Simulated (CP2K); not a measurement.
**Mo: 6 runs along one coordinate**

System: Mo (Im-3m, 1 atom in the cell).
Method: Kohn-Sham DFT of a periodic cell, LDA, GTH-PADE with UZH-TZVP basis, no spin polarisation (CP2K 2026.2).

The 6 runs differ only in the geometry, by an even scaling of the cell at fixed fractional positions. The structure derives from a Materials Project entry.

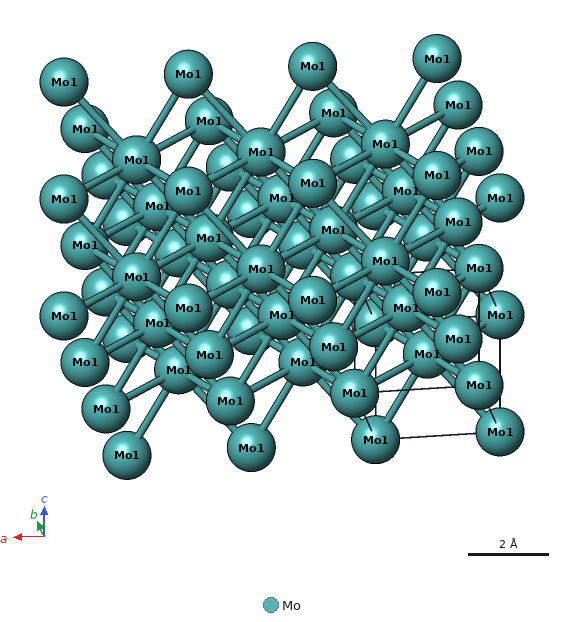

Figure 1. The structure of run 4 (ball-and-stick view of the cell 2 times as large as that of the calculation, set on its symmetry axes, repeated 3 × 3 × 2, seen at an oblique angle; atoms are numbered from 1 in the order of the input).

### Input of run 4
```
&GLOBAL
  PROJECT mo_eos
  RUN_TYPE ENERGY_FORCE
  PRINT_LEVEL LOW
&END GLOBAL
&FORCE_EVAL
  METHOD QS
  STRESS_TENSOR ANALYTICAL
  &DFT
    BASIS_SET_FILE_NAME BASIS_MOLOPT_UZH
    POTENTIAL_FILE_NAME GTH_POTENTIALS
    WFN_RESTART_FILE_NAME previous-RESTART.kp
    &MGRID
      CUTOFF 450
      REL_CUTOFF 60
      NGRIDS 5
    &END MGRID
    &QS
      METHOD GPW
      EPS_DEFAULT 1.0E-9
    &END QS
    &KPOINTS
      SCHEME MONKHORST-PACK 12 12 12
      GAMMA_CENTERED T
      SYMMETRY T
      SYMMETRY_BACKEND SPGLIB
    &END KPOINTS
    &SCF
      SCF_GUESS RESTART
      EPS_SCF 1.0E-6
      MAX_SCF 100
      ADDED_MOS 11
      CHOLESKY OFF
      EPS_EIGVAL 1.0E-7
      &DIAGONALIZATION ON
        ALGORITHM STANDARD
      &END DIAGONALIZATION
      &MIXING ON
        METHOD BROYDEN_MIXING
        ALPHA 0.4
        BETA 1.5
        NBUFFER 8
      &END MIXING
      &SMEAR ON
        METHOD FERMI_DIRAC
        ELECTRONIC_TEMPERATURE [K] 300.557
      &END SMEAR
    &END SCF
    &XC
      &XC_FUNCTIONAL
        &LDA_X
        &END LDA_X
        &LDA_C_PW
        &END LDA_C_PW
      &END XC_FUNCTIONAL
    &END XC
    &PRINT
      &KPOINTS ON
      &END KPOINTS
      &MULLIKEN ON
      &END MULLIKEN
      &MO ON
        ENERGIES T
        OCCUPATION_NUMBERS T
        &EACH
          QS_SCF 0
        &END EACH
        ADD_LAST NUMERIC
      &END MO
    &END PRINT
  &END DFT
  &SUBSYS
    &CELL
      A 2.7614052747 0.0000000000 0.0000000000
      B -0.9204684249 2.6034778605 0.0000000000
      C -0.9204684249 -1.3017389303 2.2546779654
      PERIODIC XYZ
    &END CELL
    &COORD
      SCALED
      Mo  0.0000000000 0.0000000000 0.0000000000
    &END COORD
    &KIND Mo
      BASIS_SET TZVP-MOLOPT-PBE-GTH-q14
      POTENTIAL GTH-PADE-q14
    &END KIND
    &PRINT
      &ATOMIC_COORDINATES ON
      &END ATOMIC_COORDINATES
      &CELL ON
      &END CELL
      &SYMMETRY ON
      &END SYMMETRY
    &END PRINT
  &END SUBSYS
  &PRINT
    &FORCES ON
    &END FORCES
    &STRESS_TENSOR ON
    &END STRESS_TENSOR
  &END PRINT
&END FORCE_EVAL
```

Command:
```bash
OMP_NUM_THREADS=2 cp2k.psmp -i mo_eos.inp -o mo_eos.out
```

Run 5 differs from it as follows:
```diff
-      A 2.7614052747 0.0000000000 0.0000000000
-      B -0.9204684249 2.6034778605 0.0000000000
-      C -0.9204684249 -1.3017389303 2.2546779654
+      A 2.7793369803 0.0000000000 0.0000000000
+      B -0.9264456601 2.6203840346 0.0000000000
+      C -0.9264456601 -1.3101920173 2.2693191417
```

### Results, with one run withheld

```tsv
run	volume per atom (Å³)	free energy per atom, from the lowest run given (meV)	pressure (GPa)
1	14.938	4.00	5.44
2	15.256	0.00	−1.27
3	15.574	8.57	−7.26
4	16.209	58.28	−17.42
5	16.527	?	?
6	16.845	144.16	−25.57
```

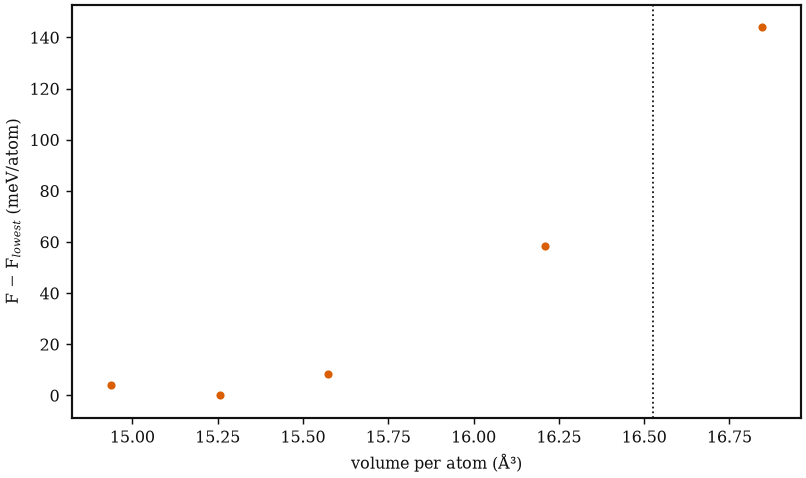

Figure 2. Free energy per atom of the runs given; the dotted line marks run 5.

Fit the runs given and predict run 5.

A cubic polynomial in V^(−2/3) (the Birch–Murnaghan form), fitted to the 5 runs given, misses them by at most 0.01 meV per atom. With x = V^(−2/3) − 0.15922 Å⁻², it reads F = 17.622 − 9394.4 x + 1.2281e+06 x² + 1.4576e+06 x³ (meV per atom). At run 5 it gives 97.19 meV per atom, and the run itself gives 97.19. The slope of the fit gives a pressure −dF/dV of −21.71 GPa there, and the run prints −21.72 GPa. The fit has its minimum at 15.193 Å³ per atom, where V d²F/dV² gives 310 GPa: the bulk modulus at this level, since symmetry fixes the shape and the positions.

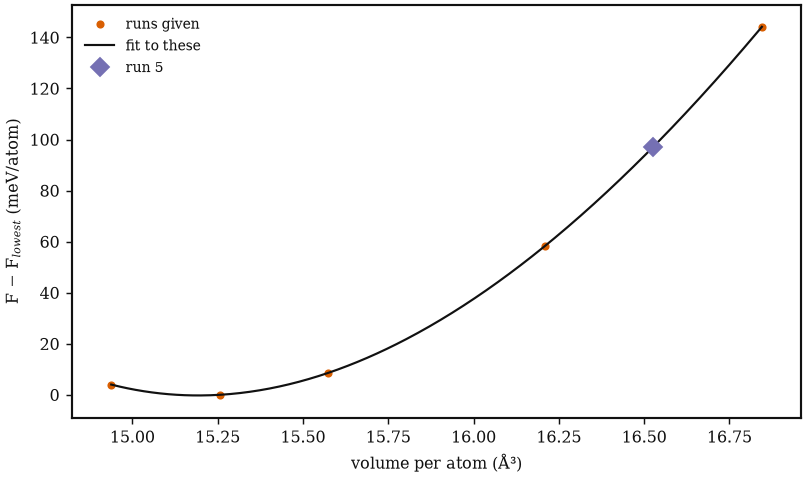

Figure 3. The fit and the withheld run.

### Some lines of the output (run 5)
```
[...]
 CELL| Volume [angstrom^3]:                                            16.527293
 CELL_REF| Volume [angstrom^3]:                                        16.527293
                        Smear method:                                FERMI_DIRAC
  Step     Update method      Time    Convergence         Total energy    Change
  Fermi energy:                                                 0.58210371526508
  Total energy:                                               -68.23540788437228
  Total energy (extrapolated to T->0):                        -68.23539406300384
 MO| E(Fermi):            0.582104 a.u.         15.839848 eV
 MO| Band gap:            0.133770 a.u.          3.640069 eV
 MO| Band gap:            0.109182 a.u.          2.970980 eV
 MO| Band gap:            0.143039 a.u.          3.892302 eV
 MO| Band gap:            0.114840 a.u.          3.124948 eV
 MO| Band gap:            0.132353 a.u.          3.601515 eV
 MO| Band gap:            0.142701 a.u.          3.883081 eV
```

Time and hardware: 6 timed runs behind this (LDA single point) needed 60 to 68 s of wall time each (median 64 s), on 2 threads of Arm Neoverse V2. The hosts were shared with other jobs, which can slow a run.
